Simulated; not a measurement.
LiAl8As8 (cell with a defect)

Input file:

```
crystal:
  lattice:
    - [0.0, 5.675801601, -5.675801601]
    - [5.675801601, 5.675801601, 0.0]
    - [5.675801601, 0.0, -5.675801601]
  atoms:
    - { symbol: Al, position: [0.5, 0.0, 0.5] }
    - { symbol: Al, position: [0.5, 0.5, 0.5] }
    - { symbol: Al, position: [0.0, 0.0, 0.5] }
    - { symbol: Al, position: [0.0, 0.5, 0.5] }
    - { symbol: Al, position: [0.5, 0.0, 0.0] }
    - { symbol: Al, position: [0.5, 0.5, 0.0] }
    - { symbol: Al, position: [0.0, 0.0, 0.0] }
    - { symbol: Al, position: [0.0, 0.5, 0.0] }
    - { symbol: As, position: [0.125, 0.125, 0.125] }
    - { symbol: As, position: [0.125, 0.625, 0.125] }
    - { symbol: As, position: [0.625, 0.125, 0.125] }
    - { symbol: As, position: [0.625, 0.625, 0.125] }
    - { symbol: As, position: [0.125, 0.125, 0.625] }
    - { symbol: As, position: [0.125, 0.625, 0.625] }
    - { symbol: As, position: [0.625, 0.125, 0.625] }
    - { symbol: As, position: [0.625, 0.625, 0.625] }
    - { symbol: Li, position: [0.7474794399, 0.7604669751, 0.7555132745], spin: 1.0 }
basis:
  ecutwfc: 420
  xc_grid: 2
kpoints:
  mp_grid: { grid: [2, 2, 2], shift: [0.0, 0.0, 0.0] }
hamiltonian:
  xc: pbesol
scf:
  occupations: { method: gaussian, width: 0.02 }
output:
  forces: true
  stress: false
  eigenvalues: true
  populations: true
  write_density: true
  write_potential: true
  elf: true
  volumetric_format: npy
magnetization:
  spin_polarized: true
relax:
  adjacent_minimum: "off"
  f_tol: 0.02
  max_steps: 60
```

Command:

```sh
dft run input.yaml --threads 4 --pin off --max-ram 10240MiB --backend cpu --events-out ev --progress --plain --runs-dir out
```

The fields are those of the run's last geometry, not of the input's.

The program warned that a starting moment wasn't kept; spin-polarised, but the moments vanished.

These are results of DFT PBEsol, scalar-relativistic, plane waves, PAW, not measurements.

**Predict the valence pseudo-density and electron localisation function between the atoms.**

Al–As (2.44 Å): the density is about 0.47 e/Å³ at the midpoint; the ELF peaks at about 0.90 between the atoms.
Li–As (2.47 Å): ρ is about 0.27 e/Å³ halfway; the ELF is about 0.60 at the midpoint.
Al–As (2.49 Å): the density is about 0.45 e/Å³ at the midpoint; the ELF peaks at about 0.90 between the atoms.

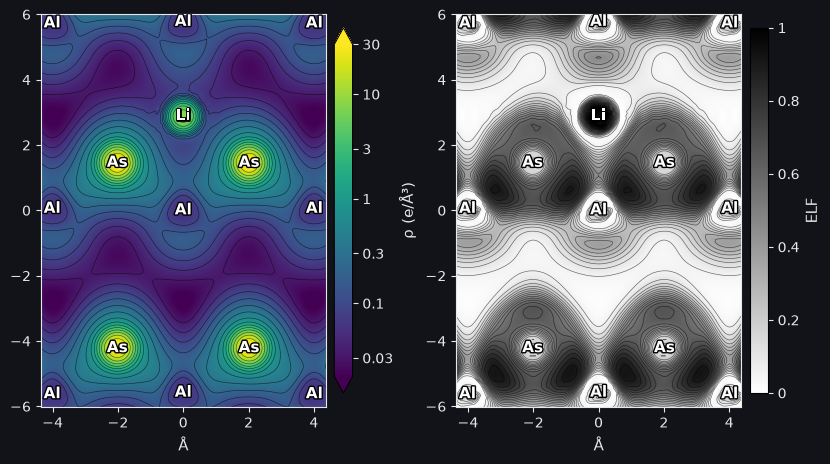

Computed valence pseudo-density and electron localisation function on the (101̄) plane of the calculation cell, in this order. 

The density is the valence pseudo-density of a PAW calculation; it isn't the true density close to the nuclei.

Time and hardware: a run of the PBEsol relaxation behind this (17 atoms in its input) took 13 s of wall time on 4 threads of AMD EPYC 9R45 (Zen 5), with a peak memory of 1.3 GiB. The host was shared with other jobs. The program was a development build.
